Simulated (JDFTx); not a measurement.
**Energy of Fe along an even scaling of the cell**

System: Fe (1 atom in the cell).
Method: Kohn-Sham DFT of a periodic cell, PBEsol, PseudoDojo-SR-PBEsol-0.4.1-standard, spin-polarised (JDFTx 1.7.0 (patched build)).

The 7 runs differ only in the geometry, by an even scaling of the cell at fixed fractional positions. The structure derives from an entry of the Crystallography Open Database.

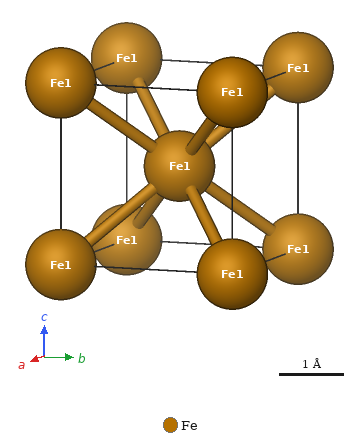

Figure 1. The structure of run 4 (ball-and-stick view of the cell 2 times as large as that of the calculation, set on its symmetry axes, seen slightly off an axis; atoms are numbered from 1 in the order of the input). An atom can appear more than once, as a periodic image.

**Input of run 4**
```
lattice \
   -2.7268747978     2.7268747978     2.7268747978 \
    2.7268747978    -2.7268747978     2.7268747978 \
    2.7268747978     2.7268747978    -2.7268747978
coords-type Lattice
ion Fe     0.0000000000     0.0000000000     0.0000000000 1

ion-species pseudo/Fe.upf
elec-cutoff 45
elec-ex-corr gga-PBEsol
kpoint-folding 13 13 13
elec-smearing Fermi 0.0018374661
elec-n-bands 15
spintype z-spin
initial-magnetic-moments Fe 3
elec-initial-magnetization 3 no
electronic-SCF nIterations 100 energyDiffThreshold 1e-09
electronic-minimize nIterations 30 energyDiffThreshold 1e-7
forces-output-coords Cartesian

dump-name run.$VAR
dump End Ecomponents EigStats BandEigs Kpoints Forces Stress
```

Command:
```bash
jdftx -c 1 -i Fe.in -o Fe.out
```

Lattice vectors (Å) and fractional positions of run 4:
```
  -1.443000    1.443000    1.443000
   1.443000   -1.443000    1.443000
   1.443000    1.443000   -1.443000
Fe  0.000000  0.000000  0.000000
```

Run 2 differs from it as follows:
```diff
-   -2.7268747978     2.7268747978     2.7268747978 \
-    2.7268747978    -2.7268747978     2.7268747978 \
-    2.7268747978     2.7268747978    -2.7268747978
+   -2.6900206206     2.6900206206     2.6900206206 \
+    2.6900206206    -2.6900206206     2.6900206206 \
+    2.6900206206     2.6900206206    -2.6900206206
```

**Results, with one run withheld**

```tsv
run	volume per atom (Å³)	free energy per atom, from the lowest run given (meV)	pressure (GPa)
1	11.298	0.00	−8.38
2	11.538	?	?
3	11.778	33.37	−13.69
4	12.019	55.25	−15.62
5	12.259	79.15	−16.28
6	12.499	103.94	−17.17
7	12.740	130.69	−18.80
```

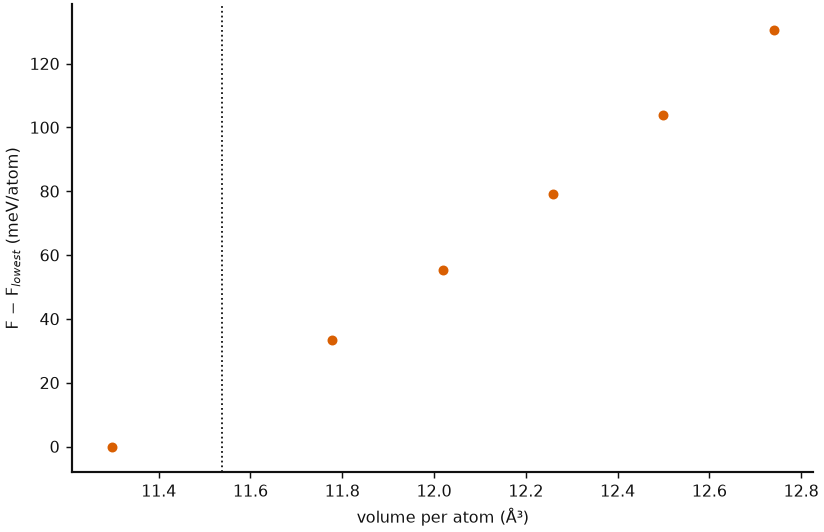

Figure 2. Free energy per atom of the runs given; the dotted line marks run 2.

Estimate the energy of run 2 from the others.

A cubic polynomial in V^(−2/3) (the Birch–Murnaghan form), fitted to the 6 runs given, misses them by at most 0.28 meV per atom. With x = V^(−2/3) − 0.18991 Å⁻², it reads F = 61.339 − 9285.9 x + 2.1688e+05 x² + 4.5725e+06 x³ (meV per atom). At run 2 it gives 14.82 meV per atom, and the run itself gives 14.72. The slope of the fit gives a pressure −dF/dV of −11.29 GPa there, and the run prints −11.37 GPa. The two needn't agree exactly: the fit is approximate, and the printed stress carries an error of its own. The fit has no minimum inside this range.

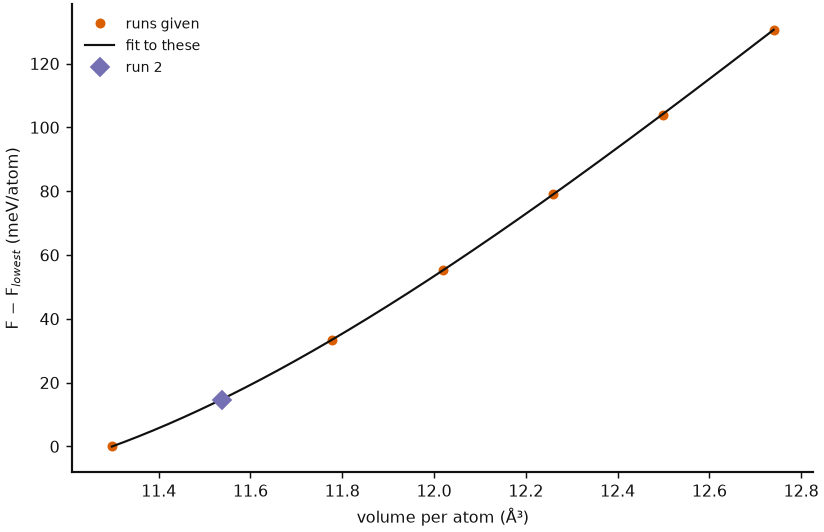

Figure 3. The fit and the withheld run.

**Some lines of the output (run 2)**
```
[...]
unit cell volume = 77.8622
     Etot =     -121.8908270374206779
        F =     -121.8911824674166411
	HOMO-LUMO gap: +0.001202
	Optical gap  : +0.002451 at state 83 ( [ +0.461538 +0.461538 -0.461538 ] spin 1 )
```

Run times: 7 timed runs behind this (PBEsol equation of state) took 35 to 40 s of wall time each (median 38 s), on one thread of Intel Xeon 6975P-C (Granite Rapids). The hosts were shared with other jobs, which can slow a run.
